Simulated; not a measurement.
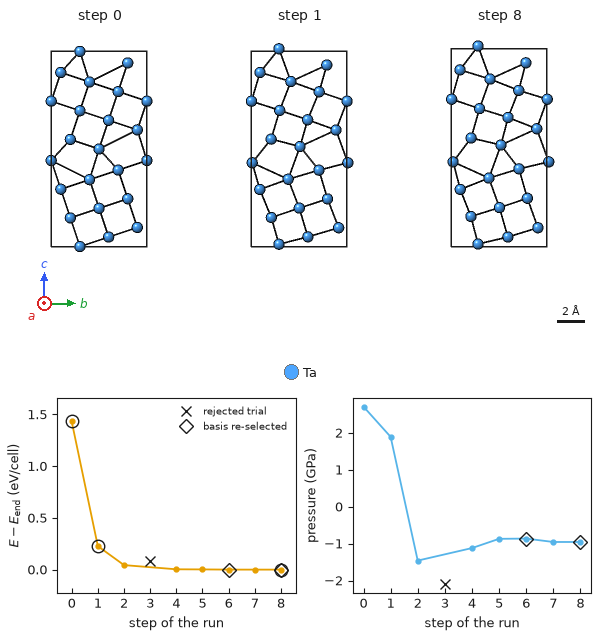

Frames of a relaxation of an interface cell of composition Ta, marked on the history of the run. The picture is a ball-and-stick view of the cell of the calculation (origin shifted), seen along the a axis.

Case: symmetric tilt boundary Sigma 5 (2 1 0), mirror between planes, shift [0, 0.5].

Level of theory: DFT PBEsol, scalar-relativistic, plane waves, PAW. Set-up: plane-wave cutoff 420 eV; k-point mesh 10 × 6 × 3; occupations gaussian; smearing width 0.1 eV; no spin polarisation; cell relaxed at fixed a, b, alpha, beta, gamma; force threshold 0.02 eV/Å; at most 60 steps.

### What happens along the run?

The largest moves relative to the cell, 0.24 Å, are those of Ta atoms. The drawn cell changes as follows: a unchanged at 3.281 Å, b unchanged at 7.335 Å, c 14.971 → 15.187 Å (+1.4 %); the volume changes by +1.4 %. Some distances before and after: Ta–Ta 3.281 → 3.015 Å, Ta–Ta 2.462 → 2.701 Å, Ta–Ta 2.841 → 2.730 Å, Ta–Ta 2.731 → 2.819 Å. After 5 accepted moves (8 points after the start) the energy has fallen by 1.432 eV per cell of the calculation. The largest force component goes from 2.7 to 0.0024 eV/Å. The pressure goes from 2.71 to −0.96 GPa. The line search rejected the trial step at point 3 of the run, counted from 0. At 2 points the geometry stayed and the basis and grid were re-selected for the new cell (energy shift of 1.9 meV per cell of the calculation at most each time). Energy changes below include the shifts from bases selected anew. From step 0 to 1: Ta atoms move most (0.19 Å), volume +0.1 %, energy −1.205 eV per cell of the calculation. From step 1 to 8: Ta atoms move most (0.07 Å), volume +1.3 %, energy −0.227 eV per cell of the calculation.

```json
{"step": "0", "E − E(0), meV/atom": "0.00", "largest force component, eV/Å": "2.6841", "pressure, GPa": "2.71", "volume, Å³/atom": "18.013", "note": ""}
{"step": "1", "E − E(0), meV/atom": "-60.25", "largest force component, eV/Å": "0.7619", "pressure, GPa": "1.89", "volume, Å³/atom": "18.036", "note": ""}
{"step": "2", "E − E(0), meV/atom": "-69.42", "largest force component, eV/Å": "0.3064", "pressure, GPa": "-1.46", "volume, Å³/atom": "18.316", "note": ""}
{"step": "3", "E − E(0), meV/atom": "-67.68", "largest force component, eV/Å": "0.3184", "pressure, GPa": "-2.11", "volume, Å³/atom": "18.418", "note": "rejected"}
{"step": "4", "E − E(0), meV/atom": "-71.45", "largest force component, eV/Å": "0.0441", "pressure, GPa": "-1.12", "volume, Å³/atom": "18.288", "note": ""}
{"step": "5", "E − E(0), meV/atom": "-71.50", "largest force component, eV/Å": "0.0129", "pressure, GPa": "-0.87", "volume, Å³/atom": "18.265", "note": ""}
{"step": "6", "E − E(0), meV/atom": "-71.60", "largest force component, eV/Å": "0.0130", "pressure, GPa": "-0.86", "volume, Å³/atom": "18.265", "note": "same geometry, new basis"}
{"step": "7", "E − E(0), meV/atom": "-71.60", "largest force component, eV/Å": "0.0024", "pressure, GPa": "-0.96", "volume, Å³/atom": "18.273", "note": ""}
{"step": "8", "E − E(0), meV/atom": "-71.60", "largest force component, eV/Å": "0.0024", "pressure, GPa": "-0.96", "volume, Å³/atom": "18.273", "note": "same geometry, new basis"}
```

Run time: the PBEsol cell relaxation behind this (20 atoms in its input) took 7 min on 4 threads of Intel Xeon Platinum 8259CL (Skylake/Cascade Lake), with a peak memory of 2.7 GiB. Launch command: `dft run input.yaml --threads 4 --pin off --max-ram 11264MiB --backend cpu --events-out ev --progress --plain --runs-dir out`. The host was shared, and the program was a development build.
